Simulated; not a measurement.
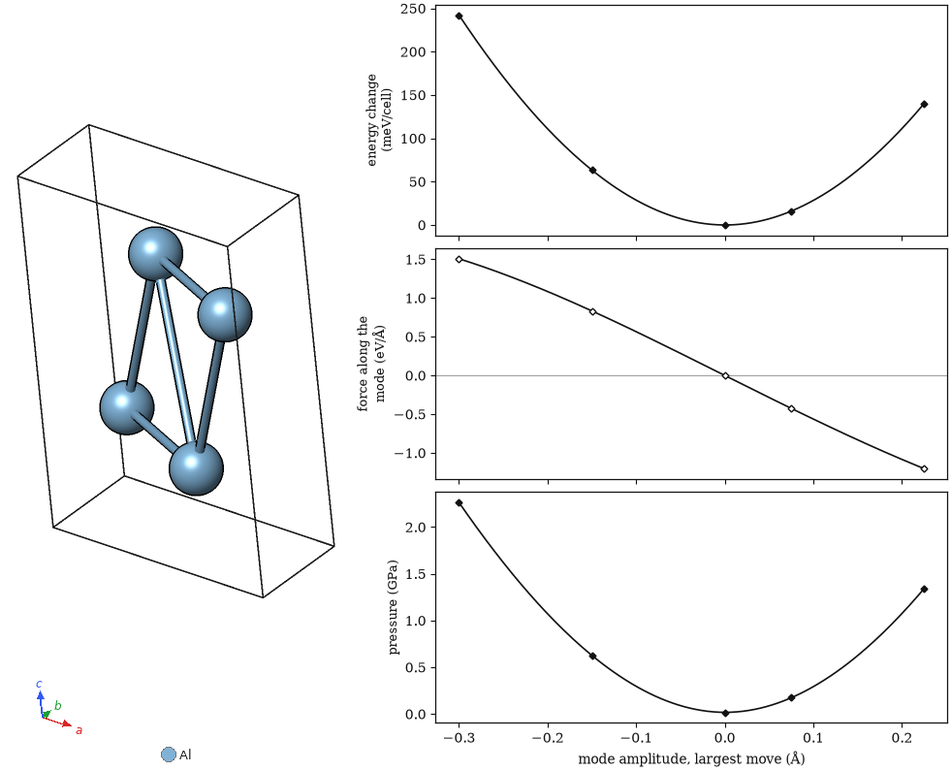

Plotted: energy change, force along the mode and pressure against mode amplitude for Al, space group P6_3/mmc (No. 194). The cell is drawn beside the plot.

Structure:
```yaml
crystal:
  lattice:
    - [-2.85007, 0.00000, 0.00000]
    - [0.00000, 4.93647, 0.00000]
    - [1.42504, -2.46823, -4.63732]
  atoms:
    - { symbol: Al, position: [0.12500, 0.79167, 0.25000] }
    - { symbol: Al, position: [0.62500, 0.29167, 0.25000] }
    - { symbol: Al, position: [0.87500, 0.20833, 0.75000] }
    - { symbol: Al, position: [0.37500, 0.70833, 0.75000] }
```

Displacement pattern for amplitude 1 (x, y, z for each atom, in the order of the cell):
```json
{"atom": "Al1", "x": "0.00", "y": "0.00", "z": "0.00"}
{"atom": "Al2", "x": "0.00", "y": "0.00", "z": "0.00"}
{"atom": "Al3", "x": "1.00", "y": "0.00", "z": "0.00"}
{"atom": "Al4", "x": "-1.00", "y": "0.00", "z": "0.00"}
```

Method: a normal mode of the cell frozen into a crystal at growing amplitude, by plane-wave density functional theory with PAW datasets, free energies less that of the undisturbed cell, pressure positive in compression; scalar-relativistic. Level: PBEsol, no spin polarisation.

wave cutoff 420 eV; k mesh 22×22×22; occupations Gaussian; smearing width 0.15 eV; k shift (0, 0, 0) (mesh steps); start relaxed.

### Does the undistorted structure sit at the bottom of the curve?

Yes: the energy rises on both sides of the starting structure, which is therefore a minimum along this path.

### Read off the course of the force along the mode.

It falls from 1.51 eV/Å at mode amplitude −0.300 Å to −1.20 eV/Å at 0.225 Å, and changes sign near 0.00 Å.

### Read off the course of the pressure.

It goes from 2.263 GPa at mode amplitude −0.300 Å to 1.342 GPa at 0.225 Å, not monotonically, with a low of 0.018 GPa at 0.000 Å.

Run times: 5 of the runs behind this (PBEsol single point; inputs of 4 atoms) took 56 to 94 s of wall time each (median 87 s), on 2 threads of AMD EPYC (Zen 3). Launch command: `dft run input.yaml --threads 2 --pin off --max-ram 5120MiB --backend cpu --events-out ev --progress --plain --runs-dir out`. The hosts were shared, and the program was a development build.
